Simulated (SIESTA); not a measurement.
# Energy of NdSb along an even scaling of the cell

System: NdSb (Fm-3m, 2 atoms in the cell).
Method: Kohn-Sham DFT of a periodic cell, RPBE, PseudoDojo 0.4 standard with PseudoDojo 3+ lanthanides (4f in the core), converted to PSML, spin-polarised (SIESTA 5.4.2).

The 7 runs differ only in the geometry, by an even scaling of the cell at fixed fractional positions. The structure derives from an entry of the Crystallography Open Database.

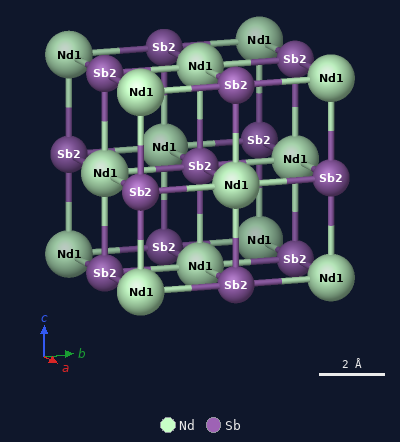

Figure 1. The structure of run 4 (ball-and-stick view of the cell 4 times as large as that of the calculation, set on its symmetry axes, seen slightly off an axis; atoms are numbered from 1 in the order of the input).

### Input of run 4
```
SystemName                      NdSb
SystemLabel                     NdSb
NumberOfSpecies                 2
NumberOfAtoms                   2
%block ChemicalSpeciesLabel
  1  60 Nd
  2  51 Sb
%endblock ChemicalSpeciesLabel

LatticeConstant                 1.0 Ang
%block LatticeVectors
     0.0000000000     3.1690000000     3.1690000000
     3.1690000000     0.0000000000     3.1690000000
     3.1690000000     3.1690000000     0.0000000000
%endblock LatticeVectors
AtomicCoordinatesFormat         Fractional
%block AtomicCoordinatesAndAtomicSpecies
     0.0000000000     0.0000000000     0.0000000000  1  Nd
     0.5000000000     0.5000000000     0.5000000000  2  Sb
%endblock AtomicCoordinatesAndAtomicSpecies

%block kgrid.MonkhorstPack
    7   0   0  0.0
    0   7   0  0.0
    0   0   7  0.0
%endblock kgrid.MonkhorstPack
XC.Functional                   GGA
XC.Authors                      RPBE
PAO.BasisSize                   DZP
PAO.EnergyShift                 0.002 Ry
Mesh.Cutoff                     800 Ry
Spin                            polarized
%block DM.InitSpin
    1   3.000
    2   0.000
%endblock DM.InitSpin
OccupationFunction              FD
ElectronicTemperature           0.05 eV
MaxSCFIterations                200
SCF.MustConverge                false
SCF.Mixer.Method                Pulay
SCF.Mixer.Weight                0.1
SCF.Mixer.History               10
SCF.DM.Tolerance                5.0e-05
SCF.H.Tolerance                 1.0e-03 eV
WriteForces                     true
Charge.Mulliken                 end
%block SyntheticAtoms
  1
  6 6 5 5
  2.0 0.0 1.0 0.0
%endblock SyntheticAtoms
%block PAO.Basis
  Nd 5
  n=5 0 1
    4.065
  n=6 0 2
    9.500 0.000
  n=5 1 1
    4.839
  n=6 1 1
    9.500
  n=5 2 2
    8.915 0.000
%endblock PAO.Basis
```

Command:
```bash
siesta < NdSb.fdf > NdSb.out 2>&1
```

Run 3 differs from it as follows:
```diff
-     0.0000000000     3.1690000000     3.1690000000
-     3.1690000000     0.0000000000     3.1690000000
-     3.1690000000     3.1690000000     0.0000000000
+     0.0000000000     3.1477309028     3.1477309028
+     3.1477309028     0.0000000000     3.1477309028
+     3.1477309028     3.1477309028     0.0000000000
```

### Results, with one run withheld

| run | volume per atom (Å³) | free energy per atom, from the lowest run given (meV) | pressure (GPa) |
| --- | --- | --- | --- |
| 1 | 29.915 | 81.01 | 7.86 |
| 2 | 30.552 | 53.33 | 6.12 |
| 3 | 31.188 | ? | ? |
| 4 | 31.825 | 16.77 | 3.21 |
| 5 | 32.461 | 6.62 | 1.94 |
| 6 | 33.098 | 1.20 | 0.82 |
| 7 | 33.734 | 0.00 | −0.19 |

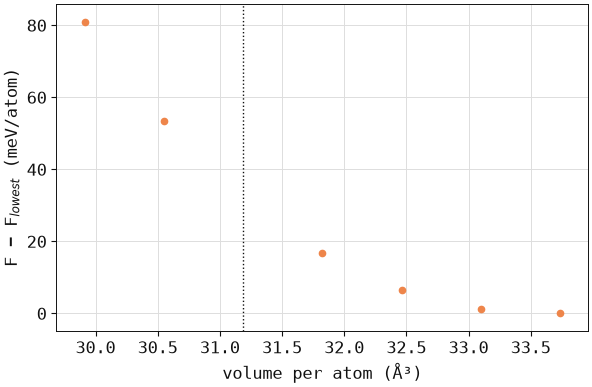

Figure 2. Free energy per atom of the runs given; the dotted line marks run 3.

What should run 3 give?

A cubic polynomial in V^(−2/3) (the Birch–Murnaghan form), fitted to the 6 runs given, misses them by at most 0.01 meV per atom. With x = V^(−2/3) − 0.09945 Å⁻², it reads F = 15.586 + 9197.5 x + 1.3615e+06 x² + 3.3507e+06 x³ (meV per atom). At run 3 it gives 32.15 meV per atom, and the run itself gives 32.13. The slope of the fit gives a pressure −dF/dV of 4.58 GPa there, and the run prints 4.57 GPa. The fit has its minimum at 33.604 Å³ per atom, where V d²F/dV² gives 51.9 GPa: the bulk modulus at this level, since symmetry fixes the shape and the positions.

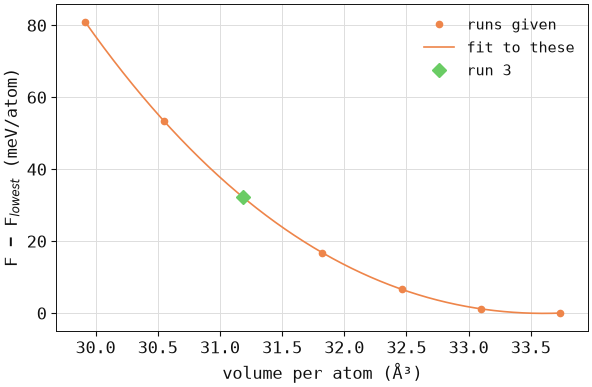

Figure 3. The fit and the withheld run.

### Some lines of the output (run 3)
```
[...]
outcell: Cell volume (Ang**3)        :     62.3768
stepf: Fermi-Dirac step function
siesta: Etot    =     -3518.309645
siesta: FreeEng =     -3518.311890
        iscf     Eharris(eV)        E_KS(eV)     FreeEng(eV)     dDmax    Ef(eV) dHmax(eV)
siesta: E_KS(eV) =            -3518.5886
siesta: E_KS - E_eggbox =     -3518.5886
siesta: Etot    =     -3518.588568
siesta: FreeEng =     -3518.592166
siesta:         Fermi =      -5.298719
siesta: Cell volume =         62.376757 Ang**3
    Orbital volume contribution        =           3.721910 eV
```

Notes on the run: xc_check: WARNING: Pseudopotential generated with GGA PBE functional. Points of doubt noted for this run: mulliken charges of long orbitals; trivalent lanthanide file without f moment. With a small basis of atomic orbitals these values can differ much from converged plane-wave results.

Time and hardware: 7 timed runs behind this (RPBE single point; inputs of 2 atoms) needed 96 s to 2.1 min of wall time each (median 1.9 min), on one thread of Arm Neoverse V2. The hosts were shared with other jobs.
